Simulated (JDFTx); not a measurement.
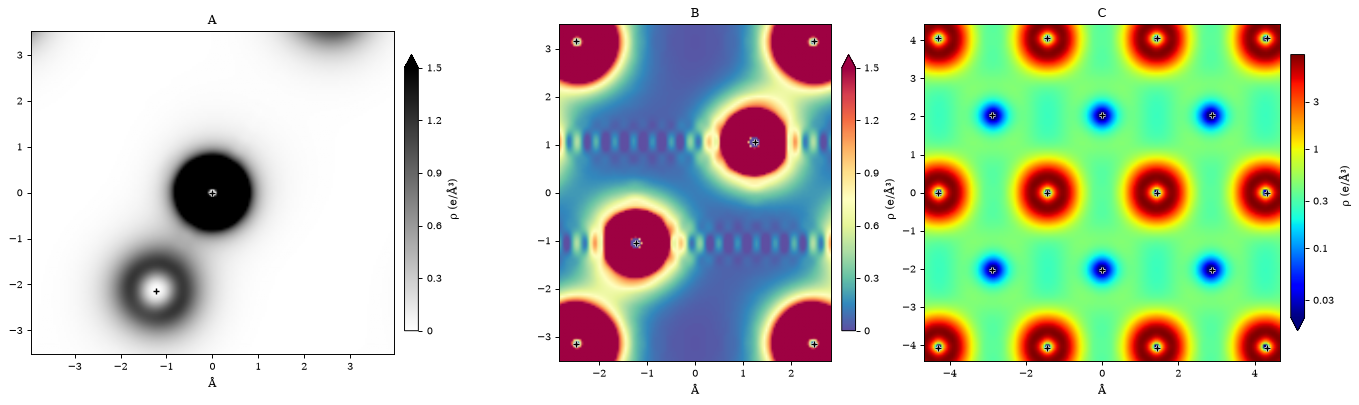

The valence electron density of 3 systems, each on a plane through atoms (crosses mark nuclei in the plane).

The calculation used Kohn-Sham DFT of a periodic cell, PBEsol, PseudoDojo-SR-PBEsol-0.4.1-standard (JDFTx).

System 1: CdS, the (111) plane of the conventional cell. Space group P3m1; a cell that goes back to a database of computed crystals (as listed there, or changed since), not necessarily the ambient phase.

```
Cd S
1.0
     4.26117    0.00000    0.00000
    -2.13058    3.69028    0.00000
     0.00000    0.00000    5.80417
Cd S
1 1
Direct
  0.00000 0.00000 0.44269
  0.66667 0.33333 0.43431
```

System 2: PtSe$_{2}$, the (110) plane of the conventional cell. Space group P-3m1; not relaxed (largest force 1.2 eV/Å); computed pressure about 12 GPa in this cell.

```
Pt Se
1.0
     3.64798    0.00000    0.00000
    -1.82399    3.15924    0.00000
     0.00000    0.00000    4.95866
Pt Se
1 2
Cartesian
  0.0000 0.0000 0.0000
  1.8240 1.0531 3.7190
  0.0000 2.1062 1.2397
```

System 3: SiRu, the (011) plane of the conventional cell. Space group Pm-3m; a cell that goes back to a database of computed crystals (as listed there, or changed since), not necessarily the ambient phase; computed pressure about 11 GPa in this cell.

```cif
data_structure
_symmetry_space_group_name_H-M 'P 1'
_symmetry_Int_Tables_number 1
_cell_length_a 2.8767
_cell_length_b 2.8767
_cell_length_c 2.8767
_cell_angle_alpha 90.000
_cell_angle_beta 90.000
_cell_angle_gamma 90.000
_cell_volume 23.81
loop_
_atom_site_label
_atom_site_type_symbol
_atom_site_fract_x
_atom_site_fract_y
_atom_site_fract_z
_atom_site_occupancy
Ru1 Ru 0.00000 0.00000 0.00000 1
Si1 Si 0.50000 0.50000 0.50000 1
```

> Match each panel to its system.

Panel A is system 1, CdS: the plane holds Cd and S. Cd–S (2.46 Å): ρ at the midpoint is about 0.47 e/Å³. Panel B is system 2, PtSe$_{2}$: the plane holds Pt and Se. Pt–Se (2.44 Å): ρ at the midpoint is about 0.65 e/Å³. Panel C is system 3, SiRu: the plane holds Ru and Si. Si–Ru (2.49 Å): ρ is about 0.48 e/Å³ halfway.

Time and hardware: 3 timed runs behind this (PBEsol equation of state; inputs of 2 to 3 atoms) took 34 s to 3.5 min of wall time each, on one thread of Arm Neoverse V1 or Intel Xeon 6975P-C (Granite Rapids). Launch command of the longest: `jdftx -c 1 -i CdS.in -o CdS.out`. The hosts were shared with other jobs.
